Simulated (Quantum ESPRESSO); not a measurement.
# ZrSeS (P3m1) in Quantum ESPRESSO: equation of state

Aim: energy against volume of ZrSeS in PBEsol, for its equilibrium volume and stiffness.

All numbers are computed with Quantum ESPRESSO 7.5; they aren't measurements. Logs are shortened: lines on timing, memory, paths and dates and some standing lists are left out, and cuts for length are marked.

**1. Starting point**

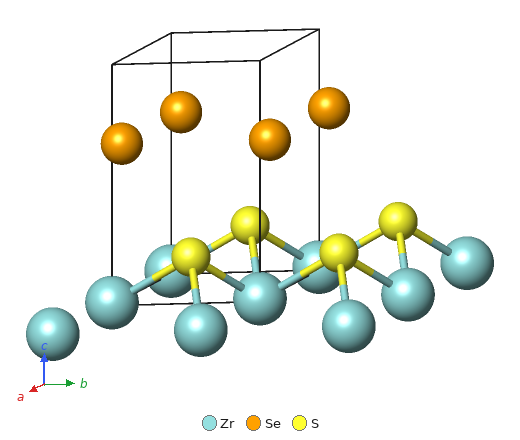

The structure, seen slightly off an axis (zirconium light teal, selenium orange, sulfur yellow).

The cell comes from a database or a generator and needn't be the stable form of this composition.

**2. Single point, PBEsol, 23.79 Å³/atom**

pw.in reads:

```
&CONTROL
  calculation = 'scf'
  prefix = 'pwscf'
  outdir = './tmp'
  pseudo_dir = './pseudo'
  tprnfor = .true.
  tstress = .true.
  disk_io = 'nowf'
/
&SYSTEM
  ibrav = 0
  nat = 3
  ntyp = 3
  ecutwfc = 45
  ecutrho = 360
  nbnd = 19
  occupations = 'smearing'
  smearing = 'fd'
  degauss = 0.00367493
/
&ELECTRONS
  conv_thr = 6d-10
  electron_maxstep = 120
  mixing_beta = 0.5
/
ATOMIC_SPECIES
Zr    91.2240 zr_pbesol_v1.uspp.F.UPF
Se    78.9710 se_pbesol_v1.uspp.F.UPF
S     32.0600 s_pbesol_v1.4.uspp.F.UPF
CELL_PARAMETERS angstrom
   3.6734712550    0.0000000000    0.0000000000
  -1.8367356275    3.1813194269    0.0000000000
   0.0000000000    0.0000000000    6.1075439383
ATOMIC_POSITIONS crystal
Zr     0.0000000000    0.0000000000    0.0125095500
Se     0.6666666667    0.3333333333    0.7533784300
S      0.3333333333    0.6666666667    0.2341120300
K_POINTS automatic
8 8 5 0 0 0
```

Potentials or basis: GBRV 1.5 PBEsol.

Command:

```console
$ OMP_NUM_THREADS=1 mpirun -n 2 pw.x -nk 2 -in pw.in > pw.out
```

pw.out:

```text
This program is part of the open-source Quantum ESPRESSO suite
     for quantum simulation of materials; please cite
         "P. Giannozzi et al., J. Phys.:Condens. Matter 21 395502 (2009);
         "P. Giannozzi et al., J. Phys.:Condens. Matter 29 465901 (2017);
         "P. Giannozzi et al., J. Chem. Phys. 152 154105 (2020);
     in publications or presentations arising from this work. More details at

     Message from routine setup:
     using ibrav=0 with symmetry is DISCOURAGED, use correct ibrav instead

     K-points division:     npool     =       2
     Subspace diagonalization in iterative solution of the eigenvalue problem:
     a serial algorithm will be used

     G-vector sticks info
     --------------------
     sticks:   dense  smooth     PW     G-vecs:    dense   smooth      PW
     Sum        1189     595    187                55533    19663    3177

     Using Slab Decomposition

     bravais-lattice index     =            0
     lattice parameter (alat)  =       6.9419  a.u.
     unit-cell volume          =     481.6673 (a.u.)^3
     number of atoms/cell      =            3
     number of atomic types    =            3
     number of electrons       =        24.00
     number of Kohn-Sham states=           19
     kinetic-energy cutoff     =      45.0000  Ry
     charge density cutoff     =     360.0000  Ry
     scf convergence threshold =      6.0E-10
     mixing beta               =       0.5000
     number of iterations used =            8  plain     mixing
     Exchange-correlation= SLA  PW   PSX  PSC
                           (   1   4  10   8   0   0   0)

     celldm(1)=   6.941855  celldm(2)=   0.000000  celldm(3)=   0.000000
     celldm(4)=   0.000000  celldm(5)=   0.000000  celldm(6)=   0.000000

     crystal axes: (cart. coord. in units of alat)
               a(1) = (   1.000000   0.000000   0.000000 )
               a(2) = (  -0.500000   0.866025   0.000000 )
               a(3) = (   0.000000   0.000000   1.662608 )

     reciprocal axes: (cart. coord. in units 2 pi/alat)
               b(1) = (  1.000000  0.577350 -0.000000 )
               b(2) = (  0.000000  1.154701  0.000000 )
               b(3) = (  0.000000 -0.000000  0.601465 )

     PseudoPot. # 1 for Zr read from file:
     zr_pbesol_v1.uspp.F.UPF
     Pseudo is Ultrasoft + core correction, Zval = 12.0
     Generated by new atomic code, or converted to UPF format
     Using radial grid of  887 points,  6 beta functions with:
                l(1) =   0
                l(2) =   0
                l(3) =   1
                l(4) =   1
                l(5) =   2
                l(6) =   2
     Q(r) pseudized with  6 coefficients,  rinner =    1.200   1.200   1.200
                                                       1.200   1.200

     PseudoPot. # 2 for Se read from file:
     se_pbesol_v1.uspp.F.UPF
     Pseudo is Ultrasoft + core correction, Zval =  6.0
     Generated by new atomic code, or converted to UPF format
     Using radial grid of  877 points,  6 beta functions with:
                l(1) =   0
                l(2) =   0
                l(3) =   1
                l(4) =   1
                l(5) =   2
                l(6) =   2
     Q(r) pseudized with  8 coefficients,  rinner =    1.300   1.300   1.300
                                                       1.300   1.300

     PseudoPot. # 3 for S  read from file:
     s_pbesol_v1.4.uspp.F.UPF
     Pseudo is Ultrasoft + core correction, Zval =  6.0
     Generated by new atomic code, or converted to UPF format
     Using radial grid of  907 points,  6 beta functions with:
                l(1) =   0
                l(2) =   0
                l(3) =   1
                l(4) =   1
                l(5) =   2
                l(6) =   2
     Q(r) pseudized with  8 coefficients,  rinner =    1.300   1.300   1.300
                                                       1.300   1.300

     atomic species   valence    mass     pseudopotential
     Zr               12.00    91.22400     Zr( 1.00)
     Se                6.00    78.97100     Se( 1.00)
     S                 6.00    32.06000     S ( 1.00)

      6 Sym. Ops. (no inversion) found

   Cartesian axes

     site n.     atom                  positions (alat units)
         1        Zr     tau(   1) = (   0.0000000   0.0000000   0.0207985  )
         2        Se     tau(   2) = (   0.5000000   0.2886751   1.2525733  )
         3        S      tau(   3) = (  -0.0000000   0.5773503   0.3892366  )

     number of k points=    40  Fermi-Dirac smearing, width (Ry)=  0.0037
                       cart. coord. in units 2pi/alat
        k(    1) = (   0.0000000   0.0000000   0.0000000), wk =   0.0062500
        k(    2) = (   0.0000000   0.0000000   0.1202929), wk =   0.0125000
        k(    3) = (   0.0000000   0.0000000   0.2405858), wk =   0.0125000
        k(    4) = (   0.0000000   0.1443376   0.0000000), wk =   0.0375000
[... 100 lines left out ...]

     iteration # 11     ecut=    45.00 Ry     beta= 0.50
     Davidson diagonalization with overlap
     ethr =  3.39E-12,  avg # of iterations =  2.5

     negative rho (up, down):  6.275E-02 0.000E+00

     End of self-consistent calculation

          k = 0.0000 0.0000 0.0000 (  2467 PWs)   bands (ev):

   -41.6507 -19.7870 -19.6317 -19.6317  -5.8465  -4.4008   2.5715   4.2615
     4.2615   7.1265   7.3907   7.3907   8.5808   8.5808   9.3376  12.2407
    12.2407  12.4717  12.9284

          k = 0.0000 0.0000 0.1203 (  2473 PWs)   bands (ev):

   -41.6507 -19.7871 -19.6317 -19.6317  -5.7844  -4.5031   2.8325   4.2707
     4.2707   6.5143   7.3502   7.3502   8.5720   8.5720   9.5642  12.3541
    12.3541  12.7067  13.3084

          k = 0.0000 0.0000 0.2406 (  2472 PWs)   bands (ev):

   -41.6507 -19.7873 -19.6317 -19.6317  -5.6601  -4.6901   3.4111   4.2858
     4.2858   5.5477   7.2864   7.2864   8.5573   8.5573   9.7490  12.5484
    12.5484  13.0185  14.2998

          k = 0.0000 0.1443 0.0000 (  2469 PWs)   bands (ev):

   -41.6478 -19.7776 -19.6735 -19.6405  -5.6801  -4.4309   2.7918   4.0626
     4.3535   6.2510   6.8880   7.2035   8.6800   9.1456   9.5661  11.6873
    12.1752  13.3010  14.0795

          k = 0.0000 0.1443 0.1203 (  2476 PWs)   bands (ev):

   -41.6478 -19.7777 -19.6735 -19.6405  -5.6225  -4.5181   2.9874   4.0722
     4.3447   6.1322   6.8367   6.9157   8.6613   9.1400   9.8690  11.7221
    12.1002  13.5001  14.4223

          k = 0.0000 0.1443 0.2406 (  2460 PWs)   bands (ev):

   -41.6478 -19.7779 -19.6735 -19.6405  -5.5001  -4.6901   3.4815   3.9487
     4.3618   5.9719   6.3007   6.8508   8.6501   9.1356  10.1430  11.7470
    12.2789  13.8872  15.0174

          k = 0.0000 0.2887 0.0000 (  2475 PWs)   bands (ev):

   -41.6407 -19.7752 -19.7522 -19.6616  -5.2600  -4.4946   3.3158   3.8378
     4.5220   4.6718   6.3382   6.7663   8.4482   9.7967  10.0213  12.0135
    12.3258  14.4093  15.2295

          k = 0.0000 0.2887 0.1203 (  2467 PWs)   bands (ev):

   -41.6407 -19.7752 -19.7523 -19.6616  -5.2337  -4.5239   3.1538   4.0464
     4.4862   4.6078   6.4144   6.9093   8.3507   9.8247  10.3282  11.6117
    12.1115  14.2926  15.0732
[... 139 lines left out ...]
          k = 0.0000-0.1443 0.2406 (  2460 PWs)   bands (ev):

   -41.6478 -19.7779 -19.6735 -19.6405  -5.4961  -4.6959   3.5332   3.9011
     4.3819   5.9313   6.3689   6.7843   8.6406   9.1391  10.0882  11.6634
    12.4740  14.0038  14.7923

          k = 0.0000-0.2887 0.1203 (  2467 PWs)   bands (ev):

   -41.6407 -19.7752 -19.7522 -19.6616  -5.1877  -4.5871   3.5142   3.7180
     4.5476   4.8183   6.2697   6.4570   8.4448   9.8168   9.9850  12.0595
    12.4862  14.3693  15.5641

          k = 0.0000-0.2887 0.2406 (  2462 PWs)   bands (ev):

   -41.6407 -19.7752 -19.7524 -19.6616  -5.0836  -4.7067   3.3610   3.9078
     4.5252   4.9515   6.3047   6.3287   8.3821   9.8550  10.2097  11.7416
    12.3603  14.4084  15.5556

          k = 0.0000-0.4330 0.1203 (  2460 PWs)   bands (ev):

   -41.6337 -19.8704 -19.7307 -19.6827  -4.8095  -4.5402   2.9883   4.0022
     4.5632   4.6141   5.6238   6.1494   8.2199  10.1915  10.3794  12.7198
    13.0578  13.6725  15.1986

          k = 0.0000-0.4330 0.2406 (  2450 PWs)   bands (ev):

   -41.6337 -19.8704 -19.7308 -19.6826  -4.8447  -4.4951   2.8690   3.7263
     4.5082   4.9290   5.9702   6.2507   8.1140  10.2187  10.3909  12.4623
    12.8191  13.3659  14.6323

          k =-0.1250-0.3608 0.1203 (  2455 PWs)   bands (ev):

   -41.6357 -19.8271 -19.7386 -19.6912  -4.8752  -4.6045   3.4204   3.8259
     4.2710   4.7939   5.6015   6.1966   8.8444   9.6070  10.4955  11.8725
    12.8209  14.6498  16.1517

          k =-0.1250-0.3608 0.2406 (  2461 PWs)   bands (ev):

   -41.6357 -19.8270 -19.7388 -19.6912  -4.8061  -4.6743   3.2333   3.6868
     4.4887   5.0016   5.6567   6.2343   8.7678   9.5931  10.5251  11.8986
    12.3385  14.6631  15.5864

          k =-0.1250-0.5052 0.1203 (  2446 PWs)   bands (ev):

   -41.6307 -19.8873 -19.7222 -19.7138  -4.7334  -4.4161   2.8162   3.8985
     4.5457   4.8034   5.4307   5.7243   8.6782  10.0889  10.5054  12.1747
    13.1197  14.1164  15.2483

          k =-0.1250-0.5052 0.2406 (  2449 PWs)   bands (ev):

   -41.6307 -19.8873 -19.7223 -19.7138  -4.7775  -4.3631   2.7527   3.7016
     4.5051   4.8846   5.6512   5.9958   8.5046  10.0975  10.4795  12.0911
    13.1849  13.7859  14.6702

     the Fermi energy is     7.6563 ev

!    total energy              =    -166.76575448 Ry
     estimated scf accuracy    <          8.2E-12 Ry
     smearing contrib. (-TS)   =      -0.00000731 Ry
     internal energy E=F+TS    =    -166.76574717 Ry

     The total energy is F=E-TS. E is the sum of the following terms:
     one-electron contribution =     -53.00240736 Ry
     hartree contribution      =      34.89535783 Ry
     xc contribution           =     -55.52655102 Ry
     ewald contribution        =     -93.13214663 Ry

     convergence has been achieved in  11 iterations

     negative rho (up, down):  6.275E-02 0.000E+00

     Forces acting on atoms (cartesian axes, Ry/au):

     atom    1 type  1   force =     0.00000000    0.00000000    0.00474685
     atom    2 type  2   force =     0.00000000   -0.00000000   -0.02524013
     atom    3 type  3   force =     0.00000000   -0.00000000    0.02049328

     Total force =     0.032857     Total SCF correction =     0.000001

     Computing stress (Cartesian axis) and pressure

     negative rho (up, down):  6.275E-02 0.000E+00
          total   stress  (Ry/bohr**3)                   (kbar)     P=       28.60
   0.00017330   0.00000000   0.00000000           25.49        0.00        0.00
   0.00000000   0.00017330   0.00000000            0.00       25.49        0.00
   0.00000000   0.00000000   0.00023668            0.00        0.00       34.82

=------------------------------------------------------------------------------=
   JOB DONE.
=------------------------------------------------------------------------------=
```

Run time: 27 s. Hardware: 2 MPI ranks of Arm Neoverse V2, shared host; peak memory 0.34 GiB.

Results:

| Property | Result |
| --- | --- |
| Free energy | -2268.9637 eV |
| Pressure | 2.9 GPa |
| Largest force | 0.649 eV/Å |
| Band gap on the k mesh | 0.56 eV, indirect (least direct gap 1.19 eV) |

Caveat: an odd mesh through Γ misses points on the zone boundary, where band edges often lie; this functional lacks dispersion, which binds the layers, so the pressure and a relaxed spacing across them are unreliable.

**3. Single point, PBEsol, 24.30 Å³/atom**

Changes to pw.in since step 2:

```diff
@@ -30,5 +30,5 @@
 CELL_PARAMETERS angstrom
-   3.6734712550    0.0000000000    0.0000000000
-  -1.8367356275    3.1813194269    0.0000000000
-   0.0000000000    0.0000000000    6.1075439383
+   3.6993416233    0.0000000000    0.0000000000
+  -1.8496708116    3.2037238230    0.0000000000
+   0.0000000000    0.0000000000    6.1505562282
 ATOMIC_POSITIONS crystal
```

Potentials or basis: GBRV 1.5 PBEsol.

Command:

```console
$ OMP_NUM_THREADS=1 mpirun -n 2 pw.x -nk 2 -in pw.in > pw.out
```

It took 27 s on 2 MPI ranks of Arm Neoverse V2, shared host; peak memory 0.34 GiB.

Results (log left out):

```yaml
Free_energy: -2268.9813 eV
Pressure: 0.9 GPa
Largest_force: 0.385 eV/Å
Band_gap_on_the_k_mesh: 0.59 eV, indirect (least direct gap 1.20 eV)
```

Caveat: an odd mesh through Γ misses points on the zone boundary, where band edges often lie; this functional lacks dispersion, which binds the layers, so the pressure and a relaxed spacing across them are unreliable.

**4. Single point, PBEsol, 24.80 Å³/atom**

Changes to pw.in since step 3:

```diff
@@ -30,5 +30,5 @@
 CELL_PARAMETERS angstrom
-   3.6993416233    0.0000000000    0.0000000000
-  -1.8496708116    3.2037238230    0.0000000000
-   0.0000000000    0.0000000000    6.1505562282
+   3.7248551304    0.0000000000    0.0000000000
+  -1.8624275651    3.2258191683    0.0000000000
+   0.0000000000    0.0000000000    6.1929751978
 ATOMIC_POSITIONS crystal
```

Command:

```console
$ OMP_NUM_THREADS=1 mpirun -n 2 pw.x -nk 2 -in pw.in > pw.out
```

Run time: 26 s. Hardware: 2 MPI ranks of Arm Neoverse V2, shared host; peak memory 0.34 GiB.

Results (log left out):

- Free energy: -2268.9813 eV
- Pressure: -0.9 GPa
- Largest force: 0.140 eV/Å
- Band gap on the k mesh: 0.62 eV, indirect (least direct gap 1.21 eV)

Caveat: an odd mesh through Γ misses points on the zone boundary, where band edges often lie; this functional lacks dispersion, which binds the layers, so the pressure and a relaxed spacing across them are unreliable.

**5. Single point, PBEsol, 25.31 Å³/atom**

Changes to pw.in since step 4:

```diff
@@ -30,5 +30,5 @@
 CELL_PARAMETERS angstrom
-   3.7248551304    0.0000000000    0.0000000000
-  -1.8624275651    3.2258191683    0.0000000000
-   0.0000000000    0.0000000000    6.1929751978
+   3.7500238339    0.0000000000    0.0000000000
+  -1.8750119169    3.2476159049    0.0000000000
+   0.0000000000    0.0000000000    6.2348208942
 ATOMIC_POSITIONS crystal
```

Command:

```console
$ OMP_NUM_THREADS=1 mpirun -n 2 pw.x -nk 2 -in pw.in > pw.out
```

Wall time 27 s (2 MPI ranks of Arm Neoverse V2, shared host); peak memory 0.36 GiB.

Results (log left out):

```yaml
Free_energy: -2268.9652 eV
Pressure: -2.5 GPa
Largest_force: 0.184 eV/Å
Band_gap_on_the_k_mesh: 0.65 eV, indirect (least direct gap 1.22 eV)
```

Caveat: an odd mesh through Γ misses points on the zone boundary, where band edges often lie; this functional lacks dispersion, which binds the layers, so the pressure and a relaxed spacing across them are unreliable.

**6. Single point, PBEsol, 25.82 Å³/atom**

Changes to pw.in since step 5:

```diff
@@ -30,5 +30,5 @@
 CELL_PARAMETERS angstrom
-   3.7500238339    0.0000000000    0.0000000000
-  -1.8750119169    3.2476159049    0.0000000000
-   0.0000000000    0.0000000000    6.2348208942
+   3.7748591526    0.0000000000    0.0000000000
+  -1.8874295762    3.2691239218    0.0000000000
+   0.0000000000    0.0000000000    6.2761123021
 ATOMIC_POSITIONS crystal
```

Potentials or basis: GBRV 1.5 PBEsol.

Command:

```console
$ OMP_NUM_THREADS=1 mpirun -n 2 pw.x -nk 2 -in pw.in > pw.out
```

It took 27 s on 2 MPI ranks of Arm Neoverse V2, shared host; peak memory 0.36 GiB.

It converged, with:

```
Free energy            : -2268.9347 eV
Pressure               : -3.9 GPa
Largest force          : 0.388 eV/Å
Band gap on the k mesh : 0.67 eV, indirect (least direct gap 1.22 eV)
```

Caveat: an odd mesh through Γ misses points on the zone boundary, where band edges often lie; this functional lacks dispersion, which binds the layers, so the pressure and a relaxed spacing across them are unreliable.

**7. Single point, PBEsol, 26.32 Å³/atom**

Changes to pw.in since step 6:

```diff
@@ -30,5 +30,5 @@
 CELL_PARAMETERS angstrom
-   3.7748591526    0.0000000000    0.0000000000
-  -1.8874295762    3.2691239218    0.0000000000
-   0.0000000000    0.0000000000    6.2761123021
+   3.7993719119    0.0000000000    0.0000000000
+  -1.8996859559    3.2903525940    0.0000000000
+   0.0000000000    0.0000000000    6.3168674201
 ATOMIC_POSITIONS crystal
```

Command:

```console
$ OMP_NUM_THREADS=1 mpirun -n 2 pw.x -nk 2 -in pw.in > pw.out
```

Wall time 27 s (2 MPI ranks of Arm Neoverse V2, shared host); peak memory 0.36 GiB.

It converged, with:

```
Free energy            : -2268.8912 eV
Pressure               : -5.2 GPa
Largest force          : 0.578 eV/Å
Band gap on the k mesh : 0.69 eV, indirect (least direct gap 1.23 eV)
```

Caveat: an odd mesh through Γ misses points on the zone boundary, where band edges often lie; this functional lacks dispersion, which binds the layers, so the pressure and a relaxed spacing across them are unreliable.

**8. Single point, PBEsol, 26.83 Å³/atom**

Changes to pw.in since step 7:

```diff
@@ -30,5 +30,5 @@
 CELL_PARAMETERS angstrom
-   3.7993719119    0.0000000000    0.0000000000
-  -1.8996859559    3.2903525940    0.0000000000
-   0.0000000000    0.0000000000    6.3168674201
+   3.8235723854    0.0000000000    0.0000000000
+  -1.9117861927    3.3113108189    0.0000000000
+   0.0000000000    0.0000000000    6.3571033292
 ATOMIC_POSITIONS crystal
```

Command:

```console
$ OMP_NUM_THREADS=1 mpirun -n 2 pw.x -nk 2 -in pw.in > pw.out
```

Run time: 26 s. Hardware: 2 MPI ranks of Arm Neoverse V2, shared host; peak memory 0.36 GiB.

Results (log left out):

```
Free energy            : -2268.8361 eV
Pressure               : -6.4 GPa
Largest force          : 0.754 eV/Å
Band gap on the k mesh : 0.71 eV, indirect (least direct gap 1.23 eV)
```

Caveat: an odd mesh through Γ misses points on the zone boundary, where band edges often lie; this functional lacks dispersion, which binds the layers, so the pressure and a relaxed spacing across them are unreliable.

**9. Equation of state, PBEsol**

Potentials or basis: GBRV 1.5 PBEsol.

No new run: the results of the series are fitted here.

Results:

```yaml
Equilibrium_volume: 24.55 Å³/atom
Bulk_modulus_at_fixed_shape_and_positions: 86 GPa
Pressure_derivative_of_the_bulk_modulus: 4.1
```

Energy against volume, from the lowest point:
| volume (Å³/atom) | energy (meV/atom) |
| --- | --- |
| 23.792 | 5.89 |
| 24.298 | 0.00 |
| 24.804 | 0.03 |
| 25.311 | 5.39 |
| 25.817 | 15.55 |
| 26.323 | 30.04 |
| 26.829 | 48.41 |

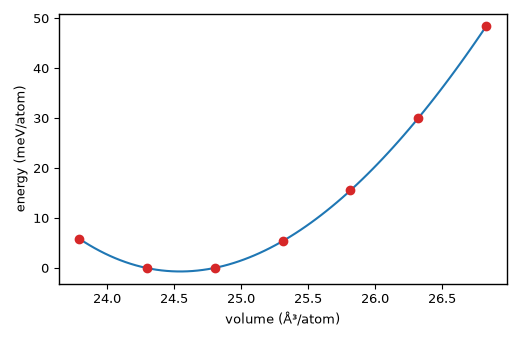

The points and the Birch-Murnaghan fit.

Caveat: the cell was scaled at fixed shape and fractional positions, which overstates the stiffness of a crystal with free parameters, most of all of layers and chains; this functional lacks dispersion, which binds the layers, so the pressure and a relaxed spacing across them are unreliable.
